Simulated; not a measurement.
Cell and atoms:

```
CELL_PARAMETERS angstrom
4.04796 4.04796 -4.04796
-4.04796 -4.04796 -4.04796
-4.04796 4.04796 4.04796
ATOMIC_POSITIONS crystal
Al 0.00000 0.00000 0.00000
Al 0.23553 0.74371 0.99663
Al 0.48700 0.51334 0.01633
Al 0.48915 0.00254 0.50349
Al 0.75740 0.00913 0.25184
Al 0.98162 0.74842 0.24938
Al 0.21334 0.48809 0.22156
Al 0.47211 0.24109 0.24447
Al 0.74001 0.23350 0.99441
Al 0.24731 0.02210 0.76465
Al 0.48201 0.74252 0.73881
Al 0.75330 0.76093 0.51568
Al 0.98077 0.49755 0.48815
Al 0.23516 0.26407 0.49520
Al 0.72333 0.50150 0.76170
Al 0.97210 0.22102 0.72554
```

What does this file describe?

Answer. The element is aluminium. Apart from translations it has no symmetry (space group P1). It is a distorted form of a face-centred cubic structure, space group Fm-3m (No. 225) within 0.45 Å: face-centred cubic (Cu type). The cell holds 16 atoms.

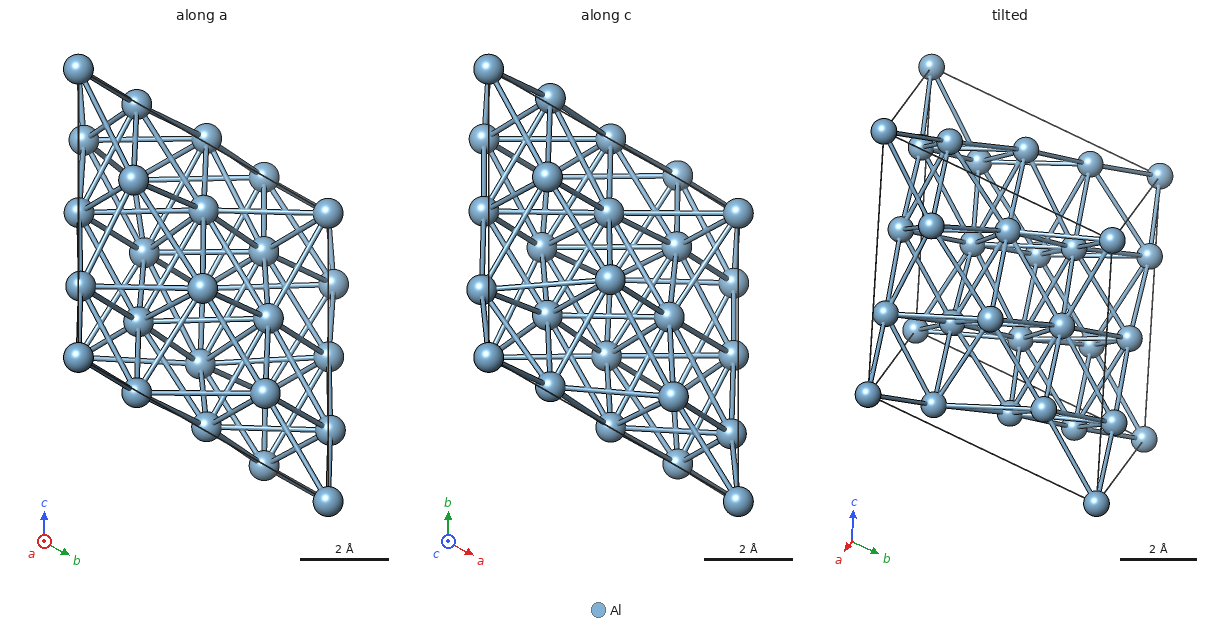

The image is a ball-and-stick drawing of a crystal, viewed along the a axis, along the c axis and slightly off an axis. Thin lines show the unit cell, with boundary atoms drawn in all their periodic places.

The initial geometry was a structure as deposited in the Crystallography Open Database. The cell is a frame of a molecular-dynamics run on it. It was run through an electronic-structure code as a DFT input.

At this level of theory the cell isn't at rest (force components up to 0.7 eV/Å), so its distances can differ from those at equilibrium, the more so the softer the solid.
